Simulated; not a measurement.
```yaml
crystal:
  lattice:
    - [5.17526, 0.00000, 0.00000]
    - [0.00000, 5.17526, 0.00000]
    - [0.00000, 0.00000, 5.17526]
  atoms:
    - { symbol: Sn, position: [0.00000, 0.00000, 0.00000] }
    - { symbol: Sn, position: [0.50000, 0.00000, 0.50000] }
    - { symbol: Sn, position: [0.50000, 0.50000, 0.00000] }
    - { symbol: Sn, position: [0.00000, 0.50000, 0.50000] }
    - { symbol: O, position: [0.66110, 0.83890, 0.16110] }
    - { symbol: O, position: [0.83890, 0.16110, 0.66110] }
    - { symbol: O, position: [0.16110, 0.66110, 0.83890] }
    - { symbol: O, position: [0.33890, 0.33890, 0.33890] }
    - { symbol: O, position: [0.66110, 0.66110, 0.66110] }
    - { symbol: O, position: [0.83890, 0.33890, 0.16110] }
    - { symbol: O, position: [0.16110, 0.83890, 0.33890] }
    - { symbol: O, position: [0.33890, 0.16110, 0.83890] }
```

Space group Pa-3; a cell that goes back to a database of computed crystals (as listed there, or changed since), not necessarily the ambient phase.

Level of theory: Kohn-Sham DFT of a periodic cell, PBE, built-in PAW.

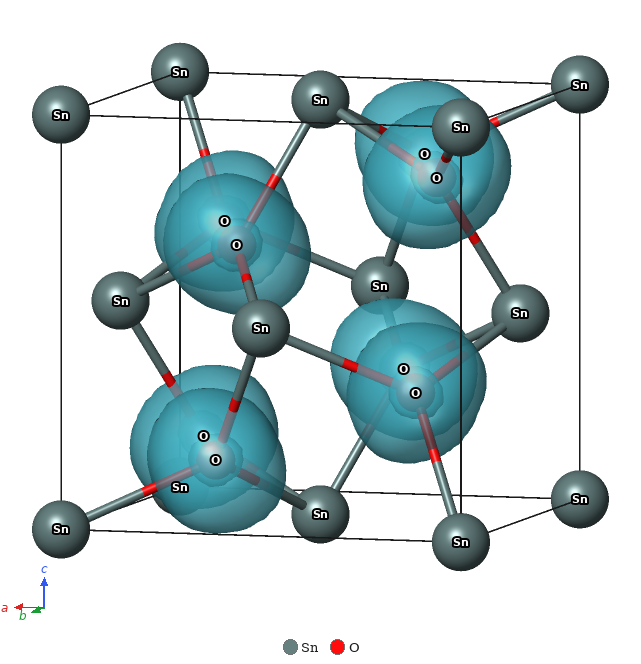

SnO2. Isosurface of the electron localisation function at 0.65 (cyan), seen at an oblique angle. Core shells and regions of very low density are left out. Sticks mark near contacts.

What do the ELF domains correspond to?

At this value the surface marks out eight regions wrapped around O (the valence shell of each), counted in one cell of 12 atoms. Regions shared between cells count once.

Values along some short contacts:
Sn–O (2.11 Å): the ELF peaks at about 0.80 in the valence shell of O, 0.6 Å from its nucleus, and is about 0.25 at the midpoint; no shared electron pair shows on this line.

Run time: a run of the PBE single point behind this (12 atoms in its input) took 2.5 s of wall time on 4 threads of Arm Neoverse V1, with a peak memory of 0.53 GiB. Launch command: `dft run input.yaml --threads 4 --pin off --max-ram 11264MiB --backend cpu --events-out ev --progress --plain --runs-dir out`. The host was shared with other jobs. The program was a development build.
